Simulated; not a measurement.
**Geometry relaxation, with input and output: C36H8O (part 3 of 4)**

C36H8O (slab, 45 atoms in the cell); DFT PBE+D3(BJ), scalar-relativistic, plane waves, PAW, no spin polarisation; cutoff 420 eV, 2×2×1 k-mesh, Gaussian smearing of 0.05 eV. The structure derives from an entry of the Crystallography Open Database. The input holds or restrains some coordinates. It belongs to a series of runs on one base structure; here: 1 THF a cell, flat, over a top C site.

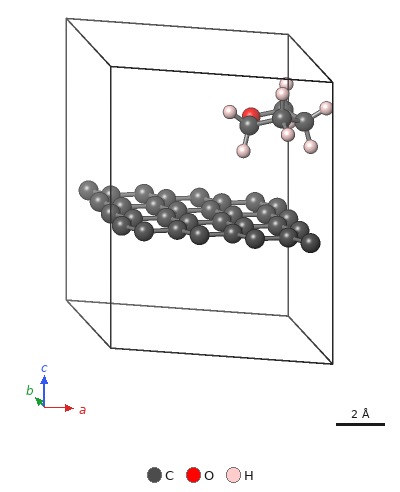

The geometry at step 4 of the log (ball-and-stick view of the cell of the calculation, with the vacuum cut short, seen slightly off an axis).

### Output, continued
```
--- Relaxed structure (15 steps of the walk, 15 accepted, 0 SCFs on fresh bases) ---
  F+E_penalty+E_count = -9732.34887640 eV   max|allowed force component| = 1.944e-2 eV/Å
  atoms:
    - { symbol: C, position: [0.41666666669999997, 0.3333333333, 0.39054471700000004] }
    - { symbol: C, position: [0.4166826718881202, 0.5833543204000151, 0.3904984240820335] }
    - { symbol: C, position: [0.416744526296528, 0.8333700707960806, 0.3906069954026264] }
    - { symbol: C, position: [0.41669116830536285, 0.08332900855189898, 0.39059322927226303] }
    - { symbol: C, position: [0.6666697706129346, 0.3332977633711321, 0.3907363101800848] }
    - { symbol: C, position: [0.6666522461884581, 0.583318144983861, 0.39018332239079834] }
    - { symbol: C, position: [0.6667531977654917, 0.833414886983904, 0.3898438726286196] }
    - { symbol: C, position: [0.6667347987866696, 0.08332489797181826, 0.3905339078147393] }
    - { symbol: C, position: [0.9166401580276613, 0.33324569988049324, 0.39062578663406405] }
    - { symbol: C, position: [0.9166583436236668, 0.5833163981670714, 0.3904721481094496] }
    - { symbol: C, position: [0.9166096098240264, 0.8333896904657876, 0.3893842519482651] }
    - { symbol: C, position: [0.9166137608893306, 0.08330675850502078, 0.38970133039231786] }
    - { symbol: C, position: [0.16663238463095262, 0.33331185956153675, 0.39039306180474664] }
    - { symbol: C, position: [0.1666765373866187, 0.5833309913340259, 0.3906989959012791] }
    - { symbol: C, position: [0.1666713987683712, 0.83334143993108, 0.3901396451389492] }
    - { symbol: C, position: [0.1666415467954088, 0.08333127040787495, 0.3897851216283149] }
    - { symbol: C, position: [0.33331368101091974, 0.1666459037922568, 0.3903736525921673] }
    - { symbol: C, position: [0.33332321764760703, 0.41666757413212824, 0.39052455789089957] }
    - { symbol: C, position: [0.33335787908638986, 0.6666936420355147, 0.3906242148638809] }
    - { symbol: C, position: [0.33336017989860217, 0.9166716537564535, 0.39051742182964594] }
    - { symbol: C, position: [0.5833778519844901, 0.16662892573698204, 0.3907465562885001] }
    - { symbol: C, position: [0.5833369398644574, 0.41664435291104224, 0.3905844906553123] }
    - { symbol: C, position: [0.5833634525160779, 0.6667227734845079, 0.390098536340543] }
    - { symbol: C, position: [0.5834142535449355, 0.9167096456643725, 0.3903932114490772] }
    - { symbol: C, position: [0.8333540675101905, 0.1666088729263067, 0.3902993999598762] }
    - { symbol: C, position: [0.8333355109588727, 0.41662944586075096, 0.39072747228338156] }
    - { symbol: C, position: [0.8333368019354304, 0.666693494512082, 0.38999171526690374] }
    - { symbol: C, position: [0.8333422242765269, 0.9167294928002676, 0.38937018227305026] }
    - { symbol: C, position: [0.08322032749936883, 0.16661413199005276, 0.3898536867350227] }
    - { symbol: C, position: [0.08331361207709709, 0.4166482276778807, 0.39063014241495286] }
    - { symbol: C, position: [0.08333830757200855, 0.6666652449317175, 0.3904847372805809] }
    - { symbol: C, position: [0.08330504416536078, 0.916671350364585, 0.38954131947745463] }
    - { symbol: C, position: [-0.09005606265852145, 0.8011488962655685, 0.5948126933229582] }
    - { symbol: C, position: [0.06222160081187367, 0.9421258532677564, 0.5701620401595551] }
    - { symbol: C, position: [0.016520706703833432, 1.0687662892792296, 0.5671453606204518] }
    - { symbol: O, position: [-0.14566394460958249, 0.9907354544890424, 0.548585371345254] }
    - { symbol: C, position: [-0.2156839513565278, 0.8255711580062116, 0.5617616413598585] }
    - { symbol: H, position: [-0.10065549912225358, 0.688170805953386, 0.5820360292393362] }
    - { symbol: H, position: [-0.09798154135430226, 0.806144908263676, 0.6481958981465645] }
    - { symbol: H, position: [0.1627904057101267, 0.9735602077590825, 0.6022465758077742] }
    - { symbol: H, position: [0.09136962939089976, 0.9190409925333333, 0.5212032754522586] }
    - { symbol: H, position: [0.08300555469595033, 1.1604110261262095, 0.5307872752959741] }
    - { symbol: H, position: [0.03131117471618605, 1.1253330708448932, 0.6152855033825071] }
    - { symbol: H, position: [-0.25394841437484383, 0.761717880016054, 0.5151090931330413] }
    - { symbol: H, position: [-0.31994950786528387, 0.788421227771892, 0.5925567092576348] }
```

### Trajectory as extended XYZ (Å, eV, eV/Å), 11 of the 15 frames kept, from step=1 to step=15
```
45
Lattice="9.8602 0.0000 0.0000 -4.9301 8.5392 0.0000 0.0000 0.0000 20.4842" Properties=species:S:1:pos:R:3:forces:R:3 step=1 energy=-9732.18429
C     2.4651    2.8464    8.0000   -0.0022   0.0000   0.0335
C     1.2325    4.9812    8.0000   -0.0001   0.0016   0.0320
C     0.0000    7.1160    8.0000    0.0118   0.0041   0.0308
C     3.6976    0.7116    8.0000    0.0013  -0.0013   0.0364
C     4.9301    2.8464    8.0000   -0.0007  -0.0029   0.0327
C     3.6976    4.9812    8.0000   -0.0008  -0.0149   0.0053
C     2.4651    7.1160    8.0000    0.0031   0.0109   0.0304
C     6.1626    0.7116    8.0000    0.0050  -0.0094   0.0332
C     7.3951    2.8464    8.0000    0.0025  -0.0082   0.0325
C     6.1626    4.9812    8.0000   -0.0025  -0.0042   0.0355
C     4.9301    7.1160    8.0000   -0.0280   0.0034  -0.0159
C     8.6277    0.7116    8.0000   -0.0121  -0.0081   0.0306
C     0.0000    2.8464    8.0000    0.0017   0.0043   0.0312
C    -1.2325    4.9812    8.0000    0.0038   0.0008   0.0310
C    -2.4651    7.1160    8.0000    0.0133  -0.0004  -0.0029
C     1.2325    0.7116    8.0000    0.0066   0.0105   0.0000
C     2.4651    1.4232    8.0016   -0.0025  -0.0040  -0.0178
C     1.2325    3.5580    8.0016   -0.0001   0.0007  -0.0224
C     0.0000    5.6928    8.0016    0.0017   0.0038  -0.0236
C    -1.2325    7.8276    8.0016   -0.0021  -0.0015  -0.0178
C     4.9301    1.4232    8.0016    0.0082  -0.0044  -0.0252
C     3.6976    3.5580    8.0016    0.0027   0.0049  -0.0238
C     2.4651    5.6928    8.0016   -0.0077   0.0149  -0.0359
C     1.2325    7.8276    8.0016    0.0078   0.0019  -0.0192
C     7.3951    1.4232    8.0016    0.0040  -0.0118  -0.0187
C     6.1626    3.5580    8.0016   -0.0009  -0.0021  -0.0200
C     4.9301    5.6928    8.0016    0.0048   0.0033  -0.0359
C     3.6976    7.8276    8.0016   -0.0055  -0.0030  -0.0182
C     0.0000    1.4232    8.0016   -0.0115  -0.0074  -0.0181
C    -1.2325    3.5580    8.0016   -0.0025  -0.0016  -0.0227
C    -2.4651    5.6928    8.0016    0.0033   0.0028  -0.0139
C    -3.6976    7.8276    8.0016    0.0011  -0.0016  -0.1345
C    -4.4510    6.3921   11.8399    0.3477  -0.9969   0.5448
C    -3.9822    7.7722   11.5059    0.9164   0.6008  -0.5631
C    -5.2118    8.6190   11.7603    0.3497   1.5578   0.3202
O    -6.3638    7.8114   11.6729   -0.1548   0.0604  -0.0334
C    -5.9418    6.4693   11.5856   -0.6967  -1.4598  -0.3432
H    -3.9606    5.6232   11.2040   -0.2040   0.1696   0.4423
H    -4.2589    6.1748   12.9142   -0.0017  -0.0927  -0.4400
H    -3.1250    8.0834   12.1419   -0.2733  -0.0133  -0.4619
H    -3.6976    7.8276   10.4316    0.0320   0.0664   0.5902
H    -5.2748    9.4438   11.0187   -0.1276  -0.1071   0.2786
H    -5.1612    9.0619   12.7788   -0.0667   0.0668  -0.1965
H    -6.1715    6.0872   10.5671   -0.0811  -0.0034   0.2481
H    -6.4942    5.8536   12.3272   -0.0390   0.1689  -0.2974
45
Lattice="9.8602 0.0000 0.0000 -4.9301 8.5392 0.0000 0.0000 0.0000 20.4842" Properties=species:S:1:pos:R:3:forces:R:3 step=2 energy=-9732.30583
C     2.4651    2.8464    8.0000    0.0006  -0.0113  -0.0547
C     1.2326    4.9811    7.9949    0.0007   0.0008  -0.0152
C     0.0003    7.1158    7.9921    0.0034   0.0014  -0.0069
C     3.6977    0.7113    7.9908   -0.0008  -0.0010  -0.0061
C     4.9302    2.8459    7.9963    0.0001  -0.0007  -0.0018
C     3.6976    4.9808    7.9845    0.0017  -0.0042  -0.0049
C     2.4652    7.1158    7.9877    0.0047   0.0045  -0.0078
C     6.1629    0.7111    7.9963    0.0019  -0.0030   0.0000
C     7.3953    2.8458    7.9963    0.0006  -0.0029  -0.0040
C     6.1628    4.9808    7.9840   -0.0024   0.0022  -0.0095
C     4.9299    7.1157    7.9647   -0.0067   0.0046  -0.0024
C     8.6276    0.7110    7.9865   -0.0010  -0.0045  -0.0024
C     0.0000    2.8461    7.9950    0.0008  -0.0011  -0.0066
C    -1.2323    4.9809    7.9926   -0.0009   0.0019  -0.0081
C    -2.4648    7.1157    7.9710   -0.0011   0.0012  -0.0040
C     1.2326    0.7114    7.9740    0.0019  -0.0015  -0.0033
C     2.4651    1.4230    7.9891   -0.0011  -0.0021   0.0070
C     1.2325    3.5579    7.9966    0.0012  -0.0006   0.0198
C     0.0002    5.6926    7.9926   -0.0001   0.0008   0.0139
C    -1.2323    7.8273    7.9848   -0.0008   0.0002  -0.0011
C     4.9304    1.4227    7.9967    0.0031  -0.0012   0.0070
C     3.6977    3.5577    7.9947    0.0006   0.0020   0.0149
C     2.4651    5.6927    7.9871   -0.0033   0.0050   0.0125
C     1.2328    7.8273    7.9936    0.0024   0.0006   0.0107
C     7.3953    1.4226    7.9952    0.0020  -0.0036   0.0062
C     6.1628    3.5575    7.9937   -0.0008   0.0009   0.0067
C     4.9302    5.6925    7.9749    0.0037   0.0010   0.0004
C     3.6975    7.8272    7.9789   -0.0003  -0.0012  -0.0020
C    -0.0001    1.4228    7.9851   -0.0053  -0.0035   0.0044
C    -1.2325    3.5576    7.9952   -0.0010   0.0001   0.0149
C    -2.4649    5.6925    7.9824    0.0003  -0.0008   0.0015
C    -3.6975    7.8273    7.9579   -0.0010  -0.0005   0.0377
C    -4.4547    6.3935   11.9297    0.1002  -0.4830   0.1452
C    -3.9685    7.7910   11.5794    0.3774   0.2930  -0.1290
C    -5.1972    8.6596   11.8335    0.1805   0.4047   0.0906
O    -6.3396    7.8209   11.6976   -0.3936   0.1602  -0.0349
C    -5.9466    6.4562   11.6060   -0.1004  -0.4697  -0.0719
H    -3.9479    5.6060   11.3472   -0.0384   0.1105   0.1270
H    -4.2974    6.1762   13.0000   -0.0281   0.0427  -0.1349
H    -3.1111    8.1134   12.1900   -0.0595  -0.0582  -0.1021
H    -3.6664    7.8487   10.5229   -0.0466  -0.0183   0.1197
H    -5.2713    9.4955   11.1141   -0.0534  -0.0991   0.0631
H    -5.1802    9.0962   12.8518   -0.0214  -0.0638  -0.0648
H    -6.1536    6.0834   10.5845    0.0277   0.0569   0.0737
H    -6.5531    5.8529   12.3080    0.0528   0.1382  -0.0975
45
Lattice="9.8602 0.0000 0.0000 -4.9301 8.5392 0.0000 0.0000 0.0000 20.4842" Properties=species:S:1:pos:R:3:forces:R:3 step=4 energy=-9732.32663
C     2.4651    2.8464    8.0000    0.0094  -0.0212  -0.0977
C     1.2329    4.9810    7.9986   -0.0028  -0.0004  -0.0550
C     0.0008    7.1157    7.9990   -0.0006  -0.0016  -0.0181
C     3.6980    0.7112    7.9946    0.0010  -0.0016  -0.0002
C     4.9305    2.8455    7.9996    0.0013  -0.0004  -0.0152
C     3.6980    4.9804    7.9835   -0.0015   0.0001  -0.0216
C     2.4658    7.1156    7.9906   -0.0039  -0.0004  -0.0046
C     6.1633    0.7106    8.0037    0.0003  -0.0004   0.0038
C     7.3956    2.8453    8.0058    0.0010   0.0019  -0.0223
C     6.1631    4.9805    7.9887    0.0006   0.0012  -0.0157
C     4.9301    7.1156    7.9697    0.0016  -0.0016  -0.0139
C     8.6279    0.7105    7.9937   -0.0004   0.0015   0.0056
C     0.0002    2.8456    8.0021   -0.0020   0.0045  -0.0424
C    -1.2321    4.9807    8.0004   -0.0001  -0.0001  -0.0313
C    -2.4645    7.1155    7.9798    0.0037  -0.0010  -0.0239
C     1.2328    0.7111    7.9821    0.0027   0.0010  -0.0382
C     2.4653    1.4229    7.9898    0.0003  -0.0012   0.0539
C     1.2326    3.5577    7.9955    0.0027   0.0006   0.0848
C     0.0004    5.6925    7.9978    0.0010  -0.0002   0.0375
C    -1.2320    7.8271    7.9919   -0.0009   0.0013   0.0014
C     4.9309    1.4223    8.0029   -0.0026   0.0011  -0.0103
C     3.6980    3.5574    7.9913    0.0009   0.0037   0.0592
C     2.4655    5.6926    7.9877    0.0010  -0.0024   0.0191
C     1.2334    7.8269    7.9992   -0.0007   0.0024   0.0139
C     7.3958    1.4220    8.0040   -0.0031   0.0007   0.0015
C     6.1630    3.5571    7.9992   -0.0002  -0.0001   0.0151
C     4.9307    5.6923    7.9764   -0.0009  -0.0031   0.0060
C     3.6979    7.8269    7.9832   -0.0022  -0.0008  -0.0020
C     0.0000    1.4223    7.9929    0.0014   0.0018   0.0088
C    -1.2323    3.5573    8.0025   -0.0002  -0.0006   0.0367
C    -2.4646    5.6923    7.9891    0.0009  -0.0014   0.0167
C    -3.6972    7.8271    7.9661   -0.0013  -0.0016   0.0366
C    -4.4798    6.4146   11.9702    0.0134   0.0037   0.0263
C    -3.9662    7.8061   11.5847   -0.0063   0.0056  -0.0516
C    -5.1911    8.6877   11.8259    0.0640  -0.0163   0.0994
O    -6.3436    7.8547   11.6249   -0.0807   0.0723  -0.0387
C    -5.9476    6.4751   11.5505    0.0008   0.0144  -0.0390
H    -3.9320    5.6051   11.4747    0.0053  -0.0364  -0.0353
H    -4.3992    6.2616   13.0530    0.0130   0.0007   0.0882
H    -3.0891    8.1187   12.1627   -0.0081   0.0265   0.0542
H    -3.6889    7.8313   10.5262    0.0179  -0.0259  -0.0706
H    -5.2456    9.5427   11.1355   -0.0320  -0.0207  -0.0301
H    -5.2049    9.0814   12.8577   -0.0091  -0.0027   0.0205
H    -6.0875    6.1211   10.5165    0.0121  -0.0197  -0.0142
H    -6.6069    5.8851   12.2049    0.0029   0.0164   0.0026
45
Lattice="9.8602 0.0000 0.0000 -4.9301 8.5392 0.0000 0.0000 0.0000 20.4842" Properties=species:S:1:pos:R:3:forces:R:3 step=5 energy=-9732.33122
C     2.4651    2.8464    8.0000    0.0102  -0.0219  -0.0072
C     1.2329    4.9810    7.9975   -0.0016  -0.0012   0.0112
C     0.0008    7.1157    7.9987   -0.0004  -0.0017   0.0013
C     3.6980    0.7111    7.9969    0.0009  -0.0007  -0.0016
C     4.9305    2.8455    8.0002    0.0004  -0.0001   0.0044
C     3.6980    4.9804    7.9821   -0.0023   0.0022   0.0086
C     2.4658    7.1156    7.9896   -0.0021  -0.0007  -0.0004
C     6.1634    0.7106    8.0044    0.0011   0.0000  -0.0024
C     7.3956    2.8452    8.0052    0.0009   0.0011   0.0028
C     6.1631    4.9805    7.9876    0.0007   0.0009  -0.0011
C     4.9301    7.1156    7.9670    0.0025   0.0003   0.0038
C     8.6279    0.7105    7.9939    0.0003   0.0006  -0.0043
C     0.0002    2.8456    8.0022   -0.0009   0.0030   0.0112
C    -1.2320    4.9807    8.0002    0.0002  -0.0005   0.0052
C    -2.4645    7.1155    7.9787    0.0012  -0.0001   0.0038
C     1.2329    0.7111    7.9812    0.0005  -0.0003   0.0113
C     2.4653    1.4229    7.9946   -0.0001   0.0004  -0.0098
C     1.2326    3.5577    8.0015    0.0019   0.0003  -0.0156
C     0.0004    5.6925    7.9999    0.0011   0.0000  -0.0073
C    -1.2320    7.8271    7.9923    0.0001   0.0015  -0.0011
C     4.9309    1.4223    8.0031   -0.0023   0.0010   0.0056
C     3.6980    3.5574    7.9956   -0.0001   0.0012  -0.0084
C     2.4654    5.6926    7.9873    0.0023  -0.0015  -0.0003
C     1.2334    7.8269    8.0002    0.0003   0.0019  -0.0006
C     7.3958    1.4220    8.0043   -0.0019   0.0001  -0.0010
C     6.1630    3.5571    8.0000    0.0002  -0.0008  -0.0042
C     4.9307    5.6922    7.9744   -0.0018  -0.0022  -0.0008
C     3.6979    7.8269    7.9817   -0.0019   0.0007  -0.0009
C    -0.0001    1.4222    7.9931    0.0009   0.0009  -0.0039
C    -1.2323    3.5573    8.0049    0.0000  -0.0013  -0.0073
C    -2.4645    5.6922    7.9893   -0.0001  -0.0013  -0.0037
C    -3.6972    7.8270    7.9667   -0.0026  -0.0003   0.0074
C    -4.5020    6.4374   12.0175    0.0151   0.0449   0.0353
C    -3.9686    7.8186   11.6107   -0.0292  -0.0505  -0.0087
C    -5.1907    8.7098   11.8279   -0.0162  -0.0518   0.0105
O    -6.3472    7.8871   11.5827    0.0805  -0.0140  -0.0179
C    -5.9522    6.5006   11.5357   -0.0225   0.0672   0.0010
H    -3.9390    5.6102   11.5645   -0.0428   0.0202   0.0080
H    -4.4646    6.3191   13.1113    0.0037   0.0012  -0.0485
H    -3.0961    8.1345   12.1949   -0.0128   0.0224   0.0265
H    -3.6828    7.8185   10.5519    0.0071  -0.0055  -0.0061
H    -5.2245    9.5682   11.1407   -0.0119   0.0000  -0.0020
H    -5.2316    9.0913   12.8642    0.0050   0.0011  -0.0068
H    -6.0481    6.1402   10.4982    0.0078  -0.0135   0.0263
H    -6.6431    5.9232   12.1680    0.0084  -0.0033  -0.0125
45
Lattice="9.8602 0.0000 0.0000 -4.9301 8.5392 0.0000 0.0000 0.0000 20.4842" Properties=species:S:1:pos:R:3:forces:R:3 step=7 energy=-9732.33717
C     2.4651    2.8464    8.0000    0.0073  -0.0169   0.0251
C     1.2328    4.9811    8.0013    0.0012  -0.0001   0.0109
C     0.0007    7.1158    8.0046    0.0007   0.0012   0.0042
C     3.6979    0.7112    8.0030   -0.0001   0.0009   0.0003
C     4.9304    2.8457    8.0034   -0.0005   0.0001   0.0039
C     3.6977    4.9806    7.9879    0.0007  -0.0016   0.0061
C     2.4655    7.1158    7.9955    0.0038   0.0015  -0.0004
C     6.1632    0.7108    8.0083   -0.0003   0.0002  -0.0014
C     7.3954    2.8454    8.0083   -0.0012  -0.0017   0.0053
C     6.1629    4.9807    7.9948   -0.0002  -0.0014   0.0036
C     4.9298    7.1158    7.9800   -0.0037   0.0022  -0.0006
C     8.6276    0.7107    7.9993   -0.0013  -0.0024  -0.0035
C     0.0001    2.8459    8.0053    0.0010  -0.0015   0.0112
C    -1.2322    4.9808    8.0050    0.0001   0.0002   0.0083
C    -2.4647    7.1156    7.9910   -0.0013   0.0004   0.0029
C     1.2327    0.7112    7.9920    0.0005  -0.0005   0.0067
C     2.4652    1.4229    8.0000   -0.0007   0.0001  -0.0110
C     1.2326    3.5578    8.0036   -0.0017   0.0005  -0.0183
C     0.0003    5.6926    8.0050   -0.0010   0.0000  -0.0086
C    -1.2321    7.8272    8.0008    0.0007  -0.0009  -0.0003
C     4.9307    1.4225    8.0070    0.0018  -0.0008   0.0028
C     3.6979    3.5576    7.9980   -0.0002  -0.0013  -0.0121
C     2.4653    5.6928    7.9930   -0.0010   0.0025  -0.0049
C     1.2332    7.8272    8.0050    0.0009  -0.0016  -0.0006
C     7.3955    1.4222    8.0076    0.0032  -0.0011   0.0004
C     6.1629    3.5573    8.0040    0.0003   0.0003  -0.0041
C     4.9304    5.6923    7.9839    0.0008   0.0018  -0.0005
C     3.6976    7.8271    7.9895    0.0008   0.0005   0.0000
C    -0.0003    1.4224    7.9993   -0.0028  -0.0014  -0.0054
C    -1.2324    3.5575    8.0082    0.0000   0.0010  -0.0082
C    -2.4647    5.6923    7.9975    0.0000   0.0006  -0.0010
C    -3.6976    7.8271    7.9827    0.0003   0.0007  -0.0100
C    -4.5719    6.5086   12.1102   -0.0535   0.0243   0.0040
C    -3.9737    7.8507   11.6639   -0.0339   0.0139  -0.0105
C    -5.1879    8.7787   11.7505   -0.0102  -0.0027  -0.0338
O    -6.3432    7.9772   11.4410    0.1597  -0.1265   0.0193
C    -5.9872    6.5799   11.5241   -0.0126  -0.0064  -0.0232
H    -4.0098    5.6395   11.7382   -0.0484   0.0688   0.0321
H    -4.6085    6.4493   13.2103    0.0033   0.0093  -0.1008
H    -3.1438    8.1850   12.3012   -0.0248  -0.0085  -0.0507
H    -3.6102    7.7851   10.6269   -0.0320   0.0132   0.1086
H    -5.1526    9.6122   11.0309    0.0187  -0.0309   0.0581
H    -5.2970    9.1958   12.7700    0.0157   0.0006  -0.0568
H    -6.0153    6.1445   10.5088   -0.0307   0.0387   0.0984
H    -6.7375    6.0646   12.1452    0.0407   0.0239  -0.0474
```

Time and hardware: the PBE+D3(BJ) relaxation behind this (45 atoms in its input) took 88 s (wall time) on 4 threads of AMD EPYC 9R45 (Zen 5), with a peak memory of 4.3 GiB. The command was `dft run input.yaml --threads 4 --pin off --max-ram 10240MiB --backend cpu --events-out ev --progress --plain --runs-dir out`. The host was shared, so the time is rough. The program was a development build.
